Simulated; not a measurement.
**Mending a single-point calculation on Rh**

System: Rh (P-1, 6 atoms in the cell).
Method of run 1: DFT, PBE, plane waves, PAW.

The structure derives from an entry of the Crystallography Open Database. Text and figures count atoms from 1; the logs count them from 0 in places.

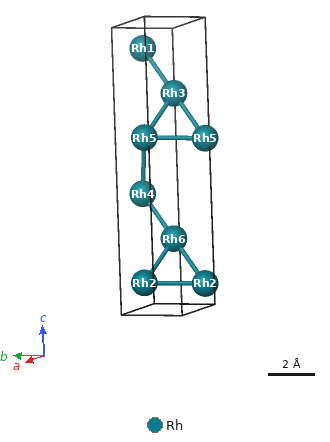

Figure 1. The input geometry (ball-and-stick view of the cell of the calculation, set on other vectors, seen at an oblique angle; atoms are numbered from 1 in the order of the input). An atom can appear more than once, as a periodic image. Near neighbours in the periodic cell (some may lie outside the picture): Rh has 11 Rh at 2.39 to 2.81 Å; Rh has 12 Rh at 2.69 Å.

The input, run 1:
```yaml
crystal:
  lattice:
    - [1.90155, -1.90155, 0.0]
    - [1.90155, 0.0, -1.90155]
    - [8.176665, 7.035735, 7.6062]
  atoms:
    - { symbol: Rh, position: [0.6416716667, 0.6666666667, 0.0833166667] }
    - { symbol: Rh, position: [-0.274995, 0.0, 0.91665] }
    - { symbol: Rh, position: [0.2583383333, 0.3333333333, 0.2499833333] }
    - { symbol: Rh, position: [0.4916716667, 0.6666666667, 0.5833166667] }
    - { symbol: Rh, position: [-0.124995, 0.0, 0.41665] }
    - { symbol: Rh, position: [0.1083383333, 0.3333333333, 0.7499833333] }
basis:
  ecutwfc: 420
kpoints:
  mp_grid: { grid: [20, 20, 4] }
hamiltonian:
  xc: pbe
scf:
  occupations: { method: gaussian, width: 0.15 }
  NELM: 400
  max_iter: 60
output:
  forces: true
  eigenvalues: true
  stress: true
```

Command:
```bash
dft run input.yaml --threads 2 --pin off --max-ram 5120MiB --backend cpu --events-out ev --progress --plain --runs-dir out
```

Hardware: 2 threads of Arm Neoverse V2, 24 GiB of memory available, shared host.

Output (run 1):
```
Error: YAML parse error: error: line 21 column 3: unknown field `NELM`, expected one of max_iter, algorithm, n_extra_bands, self_checks, convergence, lower_state_search, omitted_lower_state_checks, lower_solution_reach, mixing, occupations, eigensolver, initial_density, exx
  --> <input>:21:3
   |
19 | scf:
20 |   occupations: { method: gaussian, width: 0.15 }
21 |   NELM: 400
   |   ^ unknown field `NELM`, expected one of max_iter, algorithm, n_extra_bands, self_checks, convergence, lower_state_search, omitted_lower_state_checks, lower_solution_reach, mixing, occupations, eigensolver, initial_density, exx
22 |   max_iter: 60
23 | output:
   |
```

Q: What should be changed in this input?

A: The input was spoiled on purpose: a keyword of another program (`scf.NELM`). The program refused the input: “YAML parse error: error: line 21 column 3: unknown field `NELM`, expected one of max_iter, algorithm, n_extra_bands, self_checks, convergence, lower_state_search, omitted_lower_state_checks, lower_solution_reach, mixing, occupations, eigensolver, initial_density, exx --> <input>:21:3 | 19 | scf: 20 | occupations: { …”

A run of the same system that converges differs from this input as follows (lines with − go, lines with + come):
```diff
-  NELM: 400
-  max_iter: 60
```

Output, shortened to warnings, some set-up lines, iterations and results (run 2):
```
Basis set: ecut = 420 eV, 1643 PW (Γ), exchange–correlation on 36×36×180 points (8 copies of the dense FFT grid, shifted against one another)
Symmetry: 2 space group operations
k-points: 804 of 1600
Initial density: superposition of atomic densities (neutral atoms: chi_scale 0, normalization atom), corrected by the library's trained network
[...]
SCF iter   1: F=—  HF=-38416.954123 eV  |F-HF|=—  |Δ(HF+E_count)|=         —  Δρ=1.90e-2  dr2=3.35e0  ethr=1.77e-3  ⟨swp⟩=5.6  Hψ=164456  notcnv=0  defer=208
SCF iter   2: F=—  HF=-38416.931162 eV  |F-HF|=—  |Δ(HF+E_count)|=   2.30e-2  Δρ=8.74e-3  dr2=1.03e0  ethr=1.77e-3  ⟨swp⟩=1.0  Hψ=57888  notcnv=0  defer=209
SCF iter   3: F=—  HF=-38416.919826 eV  |F-HF|=—  |Δ(HF+E_count)|=   1.13e-2  Δρ=1.48e-3  dr2=5.24e-2  ethr=1.01e-3  ⟨swp⟩=1.0  Hψ=48132  notcnv=0  defer=209
SCF iter   4: F=—  HF=-38416.918295 eV  |F-HF|=—  |Δ(HF+E_count)|=   1.53e-3  Δρ=4.15e-4  dr2=1.86e-3  ethr=5.14e-5  ⟨swp⟩=1.0  Hψ=48132  notcnv=0  defer=209
SCF iter   5: F=—  HF=-38416.918261 eV  |F-HF|=—  |Δ(HF+E_count)|=   3.34e-5  Δρ=1.21e-4  dr2=2.57e-5  ethr=1.83e-6  ⟨swp⟩=1.0  Hψ=48133  notcnv=0  defer=209
SCF iter   6: F=—  HF=-38416.918313 eV  |F-HF|=—  |Δ(HF+E_count)|=   5.16e-5  Δρ=4.06e-5  dr2=5.12e-6  ethr=2.52e-8  ⟨swp⟩=1.9  Hψ=60783  notcnv=0  defer=210
SCF iter   7: F=—  HF=-38416.918313 eV  |F-HF|=—  |Δ(HF+E_count)|=   2.49e-8  Δρ=1.63e-5  dr2=7.90e-7  ethr=5.02e-9  ⟨swp⟩=1.0  Hψ=48132  notcnv=0  defer=210
SCF iter   8: F=-38416.918313 eV  HF=-38416.918313 eV  |F-HF|=1.97e-8  |Δ(HF+E_count)|=   1.44e-8  Δρ=3.13e-6  dr2=2.31e-8  ethr=9.80e-11  ⟨swp⟩=7.2  Hψ=175461  notcnv=0
SCF 1 converged in 8 iterations: F = -38416.918313 eV  dr2 = 2.31e-8
SCF converged after 8 iterations
Free energy (F): -38416.918313 eV
Harris-Foulkes:  -38416.918313 eV  (|F-HF|=1.97e-8)
Internal energy: -38416.829058 eV  (E = F + TS)
E sigma→0 (E₀):  -38416.873686 eV
Entropy (-TS):   -0.089254 eV (-14.876 meV/atom)
Fermi energy:    22.384953 eV
--- Per-component energies (eV) ---
  E_band       = -510.812102
  E_kinetic    = 3443.016653
  E_local      = -9405.127813  (includes V_loc(G=0)·N_el)
  E_nonlocal   = 2128.316098
  E_hartree    = 3311.521684
  E_xc         = -1332.570898
  E_vxc        = -1673.037153  (∫ρ·V_xc dr)
  E_paw        = -21521.833651  (= ΣΔE_a)
  E_vpaw       = -1627.032079  (= ΣTr[D̂ρ^β])
  E_aug_tail   = 0.005105  (compensation charges beyond the density's cutoff)
  E_ewald      = -15040.156237
  E_smearing   = -0.089254  (= −TS)
  E_closure    = 0.000000  (closes the sum)
  Σ components = -38416.918313   (vs F -38416.918313, Δ=0.00e0)
--- Forces (eV/Å), atoms counted from 1 ---
  atom   1  Rh     0.24002972     0.92614624     1.45631579
  atom   2  Rh    -0.24002972    -0.92614624    -1.45631579
  atom   3  Rh    -0.06153925     0.05234777    -0.00698040
  atom   4  Rh     0.04494333    -0.02472418    -0.02315051
  atom   5  Rh    -0.04494333     0.02472418     0.02315051
  atom   6  Rh     0.06153925    -0.05234777     0.00698040
  max |Σ_I F_I| component: 8.67e-19 eV/Å
--- Stress (GPa, compression-positive) ---
        4.114154       0.182468       0.758181
        0.182469       9.217790       4.653537
        0.758183       4.653538      11.444330
  P = ⅓ Tr σ = 8.2588 GPa (82.588 kbar)
```

The two runs side by side:

| quantity | run 1 | run 2 |
| --- | --- | --- |
| outcome | refused | converged |
| free energy per atom (eV) | – | −6402.8197 |
| gap on the mesh (eV) | – | 0.00 |
| pressure (GPa) | – | 8.26 |
| volume per atom (Å³) | – | 13.75 |
| largest force (eV/Å) | – | 1.742 |
| SCF iterations | – | 8 |
| irreducible k-points | – | 804 |
| plane waves at Γ | – | 1643 |
